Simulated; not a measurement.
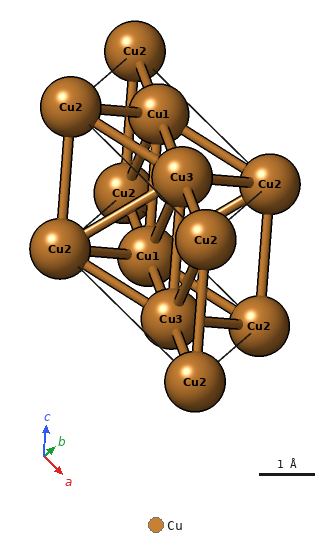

Fig. 1: The input geometry (ball-and-stick view of the cell of the calculation, seen slightly off an axis; atoms are numbered from 1 in the order of the input). Near neighbours in the crystal (not all of them lie inside the picture): Cu has 12 Cu at 2.41 to 2.59 Å.

Cu: geometry relaxation (part 1 of 2)

System: Cu (R-3m, 3 atoms in the cell).
Method: DFT r2SCAN, scalar-relativistic, plane waves, PAW, no spin polarisation.

The structure derives from a Materials Project entry. It belongs to a series of runs on one base structure; here: film's bulk on the substrate's plane, third vector and atoms relaxed. Figures and captions count atoms from 1; the log counts them from 0 in places.

### Output
```
Engine: dft, aarch64-unknown-linux-gnu
Pseudopotentials: kind: paw
Pseudopotential: Cu, paw, valence charge 19, recommended cutoff 500 eV (meta_gga), Cu.paw
Functional definition: r2SCAN
  parameter k0 = 0.174
  parameter k1 = 0.065
  parameter a1 = 4.9479
  exchange = r2scan_x(k0 = k0, k1 = k1, a1 = a1)
  correlation = r2scan_c
Crystal: 3 atoms, lattice volume = 33.036 Å³
Basis set: ecut = 500 eV, 839 PW (Γ), exchange–correlation on 128×128×80 points (64 copies of the dense FFT grid, shifted against one another)
Bands: 35, of which v1, the nominal top of the filled ones, is band 29 counted from 1 (28 counted from 0)
Symmetry: 12 space group operations
Space group: R-3m (ITA 166), of the structure as read, at distance tolerance 3.2e-5 Å
k-points: 365 of 1296
Non-local potential: Cu, projectors of the file, l = 0: 3, l = 1: 2, l = 2: 3, l = 3: 1
PAW form: soft (Blöchl's): semilocal exchange-correlation on the pseudo side does not see the compensation charge
PAW frozen core: Cu, regenerated for the run's functional (the file was generated under x = pbe(κ = 0.804, μ = 0.2195149727645171), c = pbe(β = 0.06672455060314922))
PAW one-centre angular grid: Cu, 590 points (default); XC on 160 Gauss nodes
Initial density: superposition of atomic densities (neutral atoms: chi_scale 0, normalization atom), corrected by the library's trained network
Initial wavefunctions: pseudopotential atomic-orbital guess
Functional: x = r2scan, c = r2scan; τ floored in thin density (d = 2e-4 eV/Å³)
SCF iter   1: F=—  HF=-19893.573990 eV  |F-HF|=—  |Δ(HF+E_count)|=         —  Δρ=4.03e-2  dr2=2.90e-1  dr2_τ=2.11e-3  ethr=1.77e-3  ⟨swp⟩=5.0  Hψ=41599  notcnv=0  defer=200
preconditioner: auto → Kerker (q_TF=auto, 2.988 Å⁻¹)  [metal: Δε(μ)=0.024 eV  Ē_g=12.325 eV  σ=0.100 eV  W_gap=0.13  n_scr=12 (ndim 8)  ℏωp=37.1 eV  f_vac=0.000  D(μ)=0.67/eV (n_scr^D=2)]
SCF iter   2: F=—  HF=-19893.541122 eV  |F-HF|=—  |Δ(HF+E_count)|=   3.29e-2  Δρ=9.14e-3  dr2=8.49e-3  dr2_τ=3.53e-3  ethr=5.09e-4  ⟨swp⟩=2.0  Hψ=23092  notcnv=0  defer=620
SCF iter   3: F=—  HF=-19893.526693 eV  |F-HF|=—  |Δ(HF+E_count)|=   1.44e-2  Δρ=9.75e-3  dr2=2.07e-2  dr2_τ=1.26e-4  ethr=1.49e-5  ⟨swp⟩=2.0  Hψ=24310  notcnv=0  defer=620
SCF iter   4: F=—  HF=-19893.521483 eV  |F-HF|=—  |Δ(HF+E_count)|=   5.21e-3  Δρ=1.92e-3  dr2=1.02e-3  dr2_τ=5.09e-5  ethr=1.49e-5  ⟨swp⟩=2.1  Hψ=18744  notcnv=0  defer=619
SCF iter   5: F=—  HF=-19893.521802 eV  |F-HF|=—  |Δ(HF+E_count)|=   3.19e-4  Δρ=8.61e-4  dr2=2.00e-4  dr2_τ=2.91e-6  ethr=1.79e-6  ⟨swp⟩=2.0  Hψ=18208  notcnv=0  defer=619
SCF iter   6: F=—  HF=-19893.521796 eV  |F-HF|=—  |Δ(HF+E_count)|=   6.45e-6  Δρ=1.62e-4  dr2=7.82e-6  dr2_τ=7.08e-8  ethr=3.51e-7  ⟨swp⟩=2.0  Hψ=16786  notcnv=0  defer=619
SCF iter   7: F=—  HF=-19893.521788 eV  |F-HF|=—  |Δ(HF+E_count)|=   8.06e-6  Δρ=3.29e-5  dr2=2.83e-7  dr2_τ=1.66e-9  ethr=1.37e-8  ⟨swp⟩=2.0  Hψ=17688  notcnv=0  defer=619
SCF iter   8: F=-19893.521788 eV  HF=-19893.521788 eV  |F-HF|=4.19e-9  |Δ(HF+E_count)|=   1.52e-7  Δρ=5.96e-6  dr2=7.71e-9  dr2_τ=7.79e-11  ethr=1.75e-10  ⟨swp⟩=7.9  Hψ=49485  notcnv=0
SCF 1 converged in 8 iterations: F = -19893.521788 eV  dr2 = 7.71e-9
  greatest PAW one-centre occupation: 1.000 electrons in one spin orbital (limit 2), on the Cu atom at site 2 (counted from 0), in its partial waves of l = 0
relax step   1: F+E_penalty+E_count = -19893.52178777 eV  Δ(F+E_penalty+E_count) = +0.000e0 eV  max|allowed force component| = 3.412e-28 eV/Å  Δτ_max = 0.0000 Å  P = +9.292 GPa  Ω = 33.036 Å³  fix = [a, b, gamma]  reactions: a +13.897, b +20.778 GPa; gamma -3.972 GPa/rad  (8 SCF iters, dr2 threshold 1.00e-7 eV, accepted)
Crystal: 3 atoms, lattice volume = 32.684 Å³
Basis set: ecut = 500 eV, 831 PW (Γ), exchange–correlation on 128×128×80 points (64 copies of the dense FFT grid, shifted against one another)
Initial density: handed on by an earlier stage of this run
Initial wavefunctions: those handed on with the density
iter 1 solved again at ethr=9.50e-6 eV; its pass at ethr=3.10e-3 eV (dr2=5.41e-3 eV) is discarded
SCF iter   1: F=—  HF=-19893.524995 eV  |F-HF|=—  |Δ(HF+E_count)|=         —  Δρ=5.18e-3  dr2=5.46e-3  dr2_τ=6.74e-3  ethr=9.50e-6  ⟨swp⟩=1.4  Hψ=54706  notcnv=0
preconditioner: auto → Kerker (q_TF=auto, 2.993 Å⁻¹)  [metal: Δε(μ)=0.009 eV  Ē_g=12.226 eV  σ=0.100 eV  W_gap=0.05  n_scr=12 (ndim 8)  ℏωp=37.3 eV  f_vac=0.000  D(μ)=0.68/eV (n_scr^D=2)]
SCF iter   2: F=—  HF=-19893.534143 eV  |F-HF|=—  |Δ(HF+E_count)|=   9.15e-3  Δρ=2.94e-3  dr2=1.08e-3  dr2_τ=6.02e-5  ethr=9.50e-6  ⟨swp⟩=2.0  Hψ=20087  notcnv=0
SCF iter   3: F=—  HF=-19893.533657 eV  |F-HF|=—  |Δ(HF+E_count)|=   4.86e-4  Δρ=5.71e-4  dr2=7.55e-5  dr2_τ=1.60e-6  ethr=1.89e-6  ⟨swp⟩=2.0  Hψ=18596  notcnv=0
SCF iter   4: F=—  HF=-19893.533676 eV  |F-HF|=—  |Δ(HF+E_count)|=   1.81e-5  Δρ=2.90e-4  dr2=2.03e-5  dr2_τ=4.27e-7  ethr=1.33e-7  ⟨swp⟩=2.0  Hψ=18802  notcnv=0
SCF iter   5: F=—  HF=-19893.533711 eV  |F-HF|=—  |Δ(HF+E_count)|=   3.51e-5  Δρ=4.16e-4  dr2=2.73e-5  dr2_τ=1.65e-7  ethr=3.55e-8  ⟨swp⟩=2.0  Hψ=23138  notcnv=0
SCF iter   6: F=—  HF=-19893.533707 eV  |F-HF|=—  |Δ(HF+E_count)|=   3.74e-6  Δρ=1.42e-4  dr2=3.25e-6  dr2_τ=5.07e-8  ethr=3.55e-8  ⟨swp⟩=2.6  Hψ=18614  notcnv=0
SCF iter   7: F=-19893.533706 eV  HF=-19893.533707 eV  |F-HF|=1.02e-7  |Δ(HF+E_count)|=   3.38e-7  Δρ=2.95e-5  dr2=1.52e-7  dr2_τ=2.22e-9  ethr=5.26e-10  ⟨swp⟩=2.9  Hψ=48035  notcnv=0
SCF 2 converged in 7 iterations: F = -19893.533706 eV  dr2 = 1.52e-7
relax step   2: F+E_penalty+E_count = -19893.53370646 eV  Δ(F+E_penalty+E_count) = -1.192e-2 eV  max|allowed force component| = 2.768e-26 eV/Å  Δτ_max = 0.0000 Å  P = +11.043 GPa  Ω = 32.684 Å³  energy of the carried Pulay correction = +1.899e-4 eV  fix = [a, b, gamma]  reactions: a +14.810, b +22.143 GPa; gamma -4.234 GPa/rad  (7 SCF iters, dr2 threshold 3.00e-7 eV, accepted)
Crystal: 3 atoms, lattice volume = 32.229 Å³
Basis set: ecut = 500 eV, 817 PW (Γ), exchange–correlation on 128×128×80 points (64 copies of the dense FFT grid, shifted against one another)
iter 1 solved again at ethr=1.57e-5 eV; its pass at ethr=3.10e-3 eV (dr2=8.93e-3 eV) is discarded
SCF iter   1: F=—  HF=-19893.523932 eV  |F-HF|=—  |Δ(HF+E_count)|=         —  Δρ=6.73e-3  dr2=9.03e-3  dr2_τ=1.16e-2  ethr=1.57e-5  ⟨swp⟩=1.2  Hψ=55026  notcnv=0
preconditioner: auto → Kerker (q_TF=auto, 3.000 Å⁻¹)  [metal: Δε(μ)=0.015 eV  Ē_g=12.348 eV  σ=0.100 eV  W_gap=0.09  n_scr=12 (ndim 8)  ℏωp=37.6 eV  f_vac=0.000  D(μ)=0.67/eV (n_scr^D=2)]
SCF iter   2: F=—  HF=-19893.539596 eV  |F-HF|=—  |Δ(HF+E_count)|=   1.57e-2  Δρ=3.76e-3  dr2=1.73e-3  dr2_τ=1.02e-4  ethr=1.57e-5  ⟨swp⟩=2.0  Hψ=21590  notcnv=0
SCF iter   3: F=—  HF=-19893.538812 eV  |F-HF|=—  |Δ(HF+E_count)|=   7.85e-4  Δρ=7.45e-4  dr2=1.24e-4  dr2_τ=2.62e-6  ethr=3.03e-6  ⟨swp⟩=2.0  Hψ=18614  notcnv=0
SCF iter   4: F=—  HF=-19893.538825 eV  |F-HF|=—  |Δ(HF+E_count)|=   1.29e-5  Δρ=3.73e-4  dr2=3.26e-5  dr2_τ=7.03e-7  ethr=2.17e-7  ⟨swp⟩=2.0  Hψ=18913  notcnv=0
SCF iter   5: F=—  HF=-19893.538882 eV  |F-HF|=—  |Δ(HF+E_count)|=   5.76e-5  Δρ=5.40e-4  dr2=4.47e-5  dr2_τ=2.55e-7  ethr=5.71e-8  ⟨swp⟩=2.0  Hψ=23154  notcnv=0
SCF iter   6: F=—  HF=-19893.538876 eV  |F-HF|=—  |Δ(HF+E_count)|=   5.85e-6  Δρ=1.91e-4  dr2=5.75e-6  dr2_τ=8.53e-8  ethr=5.71e-8  ⟨swp⟩=2.5  Hψ=18513  notcnv=0
SCF iter   7: F=—  HF=-19893.538876 eV  |F-HF|=—  |Δ(HF+E_count)|=   6.04e-7  Δρ=4.65e-5  dr2=3.69e-7  dr2_τ=4.20e-9  ethr=1.01e-8  ⟨swp⟩=2.3  Hψ=18525  notcnv=0
SCF iter   8: F=-19893.538876 eV  HF=-19893.538876 eV  |F-HF|=1.14e-8  |Δ(HF+E_count)|=   4.29e-9  Δρ=1.06e-5  dr2=2.06e-8  dr2_τ=1.16e-10  ethr=5.26e-10  ⟨swp⟩=4.8  Hψ=46759  notcnv=0
the search or the solves at the SCF's close seem to have found levels that the self-consistency loop had missed (the run counts 1). By its estimate they hold under 1e-12 electrons; where the run keeps them, the occupations were computed again with them
SCF 3 converged in 8 iterations: F = -19893.538876 eV  dr2 = 2.06e-8
relax step   3: F+E_penalty+E_count = -19893.53887571 eV  Δ(F+E_penalty+E_count) = -5.169e-3 eV  max|allowed force component| = 2.170e-27 eV/Å  Δτ_max = 0.0000 Å  P = +13.547 GPa  Ω = 32.229 Å³  energy of the carried Pulay correction = +4.388e-4 eV  fix = [a, b, gamma]  reactions: a +16.024, b +24.146 GPa; gamma -4.690 GPa/rad  (8 SCF iters, dr2 threshold 3.00e-7 eV, accepted)
Crystal: 3 atoms, lattice volume = 32.278 Å³
iter 1 solved again at ethr=2.16e-7 eV; its pass at ethr=3.10e-3 eV (dr2=1.23e-4 eV) is discarded
SCF iter   1: F=—  HF=-19893.538751 eV  |F-HF|=—  |Δ(HF+E_count)|=         —  Δρ=7.56e-4  dr2=1.14e-4  dr2_τ=1.42e-4  ethr=2.16e-7  ⟨swp⟩=2.0  Hψ=52662  notcnv=0
preconditioner: auto → Kerker (q_TF=auto, 3.000 Å⁻¹)  [metal: Δε(μ)=0.018 eV  Ē_g=12.362 eV  σ=0.100 eV  W_gap=0.10  n_scr=12 (ndim 8)  ℏωp=37.5 eV  f_vac=0.000  D(μ)=0.65/eV (n_scr^D=2)]
SCF iter   2: F=—  HF=-19893.538933 eV  |F-HF|=—  |Δ(HF+E_count)|=   1.83e-4  Δρ=4.24e-4  dr2=2.21e-5  dr2_τ=1.29e-6  ethr=2.00e-7  ⟨swp⟩=2.0  Hψ=19445  notcnv=0
SCF iter   3: F=—  HF=-19893.538923 eV  |F-HF|=—  |Δ(HF+E_count)|=   1.03e-5  Δρ=8.08e-5  dr2=1.47e-6  dr2_τ=3.46e-8  ethr=3.87e-8  ⟨swp⟩=2.0  Hψ=18599  notcnv=0
SCF iter   4: F=—  HF=-19893.538924 eV  |F-HF|=—  |Δ(HF+E_count)|=   5.49e-7  Δρ=4.10e-5  dr2=4.03e-7  dr2_τ=8.40e-9  ethr=5.26e-10  ⟨swp⟩=5.0  Hψ=53414  notcnv=0
SCF iter   5: F=—  HF=-19893.538924 eV  |F-HF|=—  |Δ(HF+E_count)|=   6.96e-7  Δρ=6.05e-5  dr2=5.56e-7  dr2_τ=3.88e-9  ethr=5.26e-10  ⟨swp⟩=5.0  Hψ=53085  notcnv=0
SCF iter   6: F=-19893.538924 eV  HF=-19893.538924 eV  |F-HF|=6.14e-8  |Δ(HF+E_count)|=   7.36e-8  Δρ=2.12e-5  dr2=7.17e-8  dr2_τ=1.12e-9  ethr=5.26e-10  ⟨swp⟩=2.0  Hψ=43358  notcnv=0
SCF 4 converged in 6 iterations: F = -19893.538924 eV  dr2 = 7.17e-8
relax step   4: F+E_penalty+E_count = -19893.53892427 eV  Δ(F+E_penalty+E_count) = -4.856e-5 eV  max|allowed force component| = 1.063e-26 eV/Å  Δτ_max = 0.0000 Å  P = +13.264 GPa  Ω = 32.278 Å³  energy of the carried Pulay correction = +4.120e-4 eV  fix = [a, b, gamma]  reactions: a +15.868, b +23.945 GPa; gamma -4.663 GPa/rad  (6 SCF iters, dr2 threshold 3.00e-7 eV, accepted)
Initial wavefunctions: pseudopotential atomic-orbital guess (no wavefunctions were taken with the density)
iter 1 solved again at ethr=2.23e-9 eV; its pass at ethr=3.10e-3 eV (dr2=1.27e-6 eV) is discarded
SCF iter   1: F=—  HF=-19893.538582 eV  |F-HF|=—  |Δ(HF+E_count)|=         —  Δρ=6.50e-5  dr2=4.94e-7  dr2_τ=3.96e-7  ethr=2.23e-9  ⟨swp⟩=3.1  Hψ=79856  notcnv=0
preconditioner: auto → Kerker (q_TF=auto, 3.000 Å⁻¹)  [metal: Δε(μ)=0.017 eV  Ē_g=12.359 eV  σ=0.100 eV  W_gap=0.10  n_scr=12 (ndim 8)  ℏωp=37.5 eV  f_vac=0.000  D(μ)=0.65/eV (n_scr^D=2)]
SCF iter   2: F=—  HF=-19893.538583 eV  |F-HF|=—  |Δ(HF+E_count)|=   4.32e-7  Δρ=6.11e-5  dr2=5.90e-7  dr2_τ=3.85e-8  ethr=8.67e-10  ⟨swp⟩=2.6  Hψ=19526  notcnv=0
SCF iter   3: F=—  HF=-19893.538583 eV  |F-HF|=—  |Δ(HF+E_count)|=   2.10e-7  Δρ=6.06e-5  dr2=5.27e-7  dr2_τ=1.50e-8  ethr=8.67e-10  ⟨swp⟩=2.0  Hψ=23188  notcnv=0
SCF iter   4: F=—  HF=-19893.538583 eV  |F-HF|=—  |Δ(HF+E_count)|=   2.23e-7  Δρ=4.41e-6  dr2=2.13e-9  dr2_τ=1.65e-10  ethr=8.67e-10  ⟨swp⟩=2.0  Hψ=18573  notcnv=0
SCF iter   5: F=—  HF=-19893.538583 eV  |F-HF|=—  |Δ(HF+E_count)|=   2.21e-8  Δρ=2.10e-6  dr2=5.11e-10  dr2_τ=1.08e-10  ethr=3.74e-12  ⟨swp⟩=2.0  Hψ=23221  notcnv=0
SCF iter   6: F=-19893.538583 eV  HF=-19893.538583 eV  |F-HF|=4.73e-11  |Δ(HF+E_count)|=  5.06e-10  Δρ=3.97e-7  dr2=1.61e-11  dr2_τ=5.29e-12  ethr=1.00e-12  ⟨swp⟩=2.5  Hψ=44286  notcnv=0
SCF 5 converged in 6 iterations: F = -19893.538583 eV  dr2 = 1.61e-11
relax step   5: F+E_penalty+E_count = -19893.53858256 eV  Δ(F+E_penalty+E_count) = +3.417e-4 eV  max|allowed force component| = 6.171e-28 eV/Å  Δτ_max = 0.0000 Å  P = +13.247 GPa  Ω = 32.278 Å³  fix = [a, b, gamma]  reactions: a +15.858, b +23.931 GPa; gamma -4.661 GPa/rad  stress off target by 7.38e-2 GPa on what of the cell is left free  SCF on the basis re-selected at this cell (its energy is not comparable with the rows above)  (6 SCF iters)
```

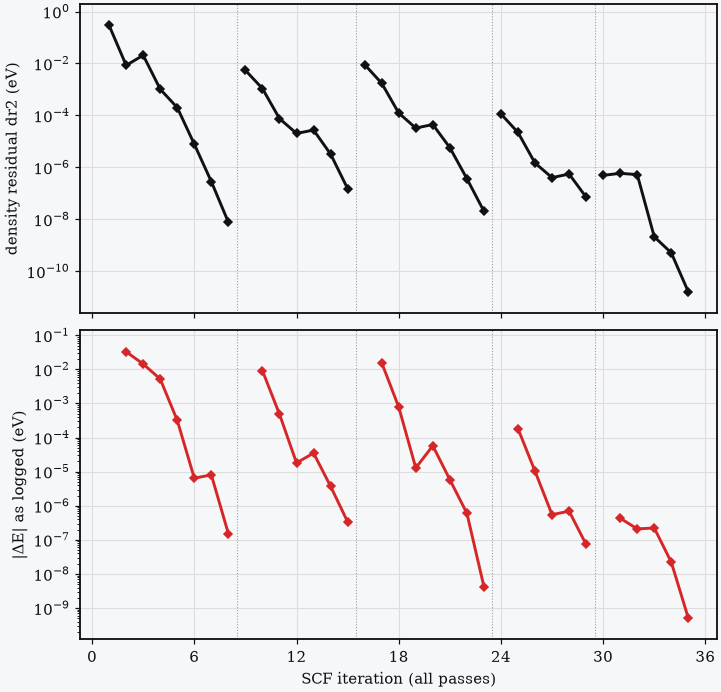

Fig. 2: Convergence of the self-consistent field: density residual dr2 and size of the energy change against the SCF iteration. The dotted lines part the SCF passes of the relaxation: geometry steps, rejected trials and re-solves on a re-selected basis. The 5 passes take 6 to 8 iterations each, 35 in all.

Cost: the r2SCAN cell relaxation behind this (3 atoms in its input) took 26 s of wall time on 8 threads of Arm Neoverse V2, with a peak memory of 0.8 GiB. The command was `dft run input.yaml --threads 8 --pin off --max-ram 20480MiB --backend cpu --events-out ev --progress --plain --runs-dir out`. The host was shared, and the program was a development build.
